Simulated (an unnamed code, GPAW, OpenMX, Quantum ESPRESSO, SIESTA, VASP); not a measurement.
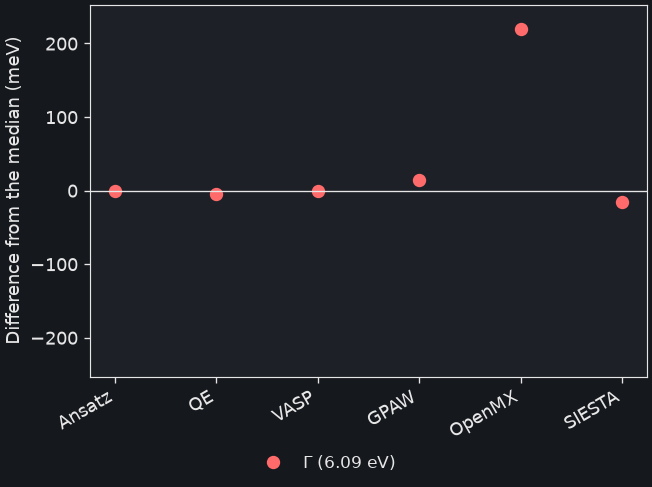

Direct gap at Γ, for Al2O3, space group R-3 (No. 148), 10 atoms in the primitive cell; a = 4.798 Å, c = 13.388 Å (hexagonal axes). Six programs ran PBE (no spin polarisation, no spin-orbit coupling) on the same cell and 7×7×7 k mesh. The plot shows each result less the median of the plane-wave runs, which the legend gives. The cell is at 8 GPa in the unnamed code.

Question: What spread should one expect between these programs?

Answer: The plane-wave programs (unnamed code, GPAW, VASP and Quantum ESPRESSO) agree within 20 meV at this point.

| program | kind | valence electrons | Γ (eV) |
| --- | --- | --- | --- |
| unnamed code | plane waves | 48 | 6.087 |
| Quantum ESPRESSO | plane waves | 48 | 6.083 |
| VASP | plane waves | 48 | 6.087 |
| GPAW | plane waves | 48 | 6.102 |
| OpenMX | local basis | 48 | 6.307 |
| SIESTA | local basis | 48 | 6.071 |

Settings. Unnamed-code PAW, 420 eV cutoff, Fermi-Dirac smearing of 0.05 eV (unnamed code). SSSP 1.3 efficiency PBE, 748 eV cutoff, Fermi-Dirac smearing of 0.05 eV (Quantum ESPRESSO). VASP PAW PBE potentials, release 64 (Al, O), 500 eV cutoff, Fermi-Dirac smearing of 0.05 eV (VASP). GPAW PAW data sets (gpaw-data 1.2.1), 800 eV cutoff, Fermi-Dirac smearing of 0.05 eV (GPAW 26.7.0). OpenMX 2013 PBE set, Al7.0-s2p2d1, O6.0-s2p2d1, grid cutoff 400 Ry, Fermi-Dirac smearing of 0.05 eV (OpenMX 3.8.5). PseudoDojo 0.4 standard (PBE files), DZP (energy shift 0.003 Ry) basis, Fermi-Dirac smearing of 0.05 eV (SIESTA 5.4.2).

LDA, GGA and most meta-GGA functionals understate gaps. The usual form of Al2O3 is corundum. SIESTA and OpenMX: the basis of atomic orbitals isn't converged, which shifts gaps and empty levels.

Cost of the runs:

|  | unnamed code | GPAW | VASP | Quantum ESPRESSO | OpenMX | SIESTA |
| --- | --- | --- | --- | --- | --- | --- |
| wall time | 3.4 s | – | – | – | – | – |
| run on | 4 threads | 1 thread | 1 core | 1 thread | 1 thread | 1 thread |
| processor | Arm Neoverse V2 | Intel Xeon at 2.7 GHz | Intel Xeon 6975P-C (Granite Rapids) | Arm Neoverse N1 | Intel Xeon 6975P-C (Granite Rapids) | Intel Xeon 6975P-C (Granite Rapids) |
| launch command | `dft run input.yaml --threads 4 --pin off --max-ram 11264MiB --backend cpu --events-out ev --progress --plain --runs-dir out` | `OMP_NUM_THREADS=1 python run.py` | `mpirun -np 1 vasp_std > vasp.out` | several commands | `openmx Al2O3.dat -nt 1 > Al2O3.std` | `siesta < Al2O3.fdf > Al2O3.out 2>&1` |

Timed once on a host shared with other jobs, which can slow it. A run may also have computed things that aren't shown. The unnamed code was a development build. The version of Quantum ESPRESSO was 7.5.
